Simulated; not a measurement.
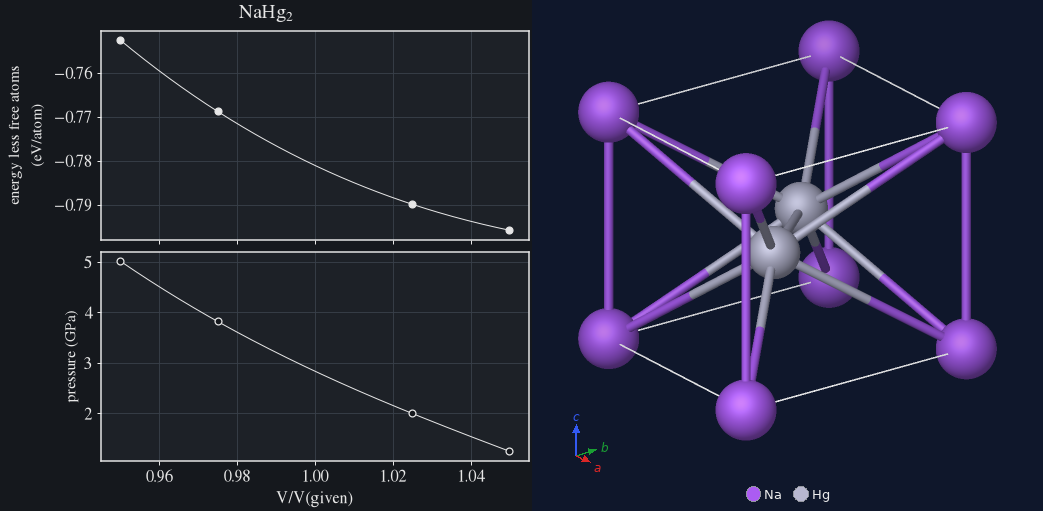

The picture above shows the energy less free atoms and pressure against V/V(given) for NaHg₂, space group P6/mmm (No. 191). The conventional cell is drawn beside the plot.

Cell as given: a = 5.029 Å, b = 5.029 Å, c = 3.230 Å, α = 90.00°, β = 90.00°, γ = 120.00°; 3 atoms.

Calculation: periodic Kohn-Sham DFT of a crystal at fixed atoms, scaled to the stated factor times the given cell; pressure positive in compression, energy less spherical unpolarised free atoms. Level: PBE, no spin-orbit coupling.

```csv
setting,value
method,all-electron LAPW
relativity,scalar
k mesh,8×8×10
occupations,Fermi–Dirac
smearing width,0.05 eV
basis error target,1 (meV/atom)
nucleus,Gaussian
```

V(given) is 23.58 Å³/atom.

**What does the energy less free atoms do across the range?**

It falls from −0.7526 eV/atom at V/V(given) 0.950 to −0.7958 eV/atom at 1.050.

**Read off the course of the pressure.**

It falls from 5.017 GPa at V/V(given) 0.950 to 1.253 GPa at 1.050.

Note: no spin-orbit coupling on heavy atoms; the volumes run don't bracket the minimum of the energy, so any equilibrium value is extrapolated; shape and atomic fractions are frozen while scaling, which makes layered, chain and framework solids too stiff.

Timing: 4 timed runs behind this (inputs of 3 atoms) took 90 s to 1.8 min of wall time each, on one thread of AMD EPYC (Zen 3). Launch command: `dft run input.yaml --threads 1 --pin off --max-ram 4096MiB --backend cpu --events-out ev --progress --plain --runs-dir out`. The hosts were shared with other jobs. The program was a development build.
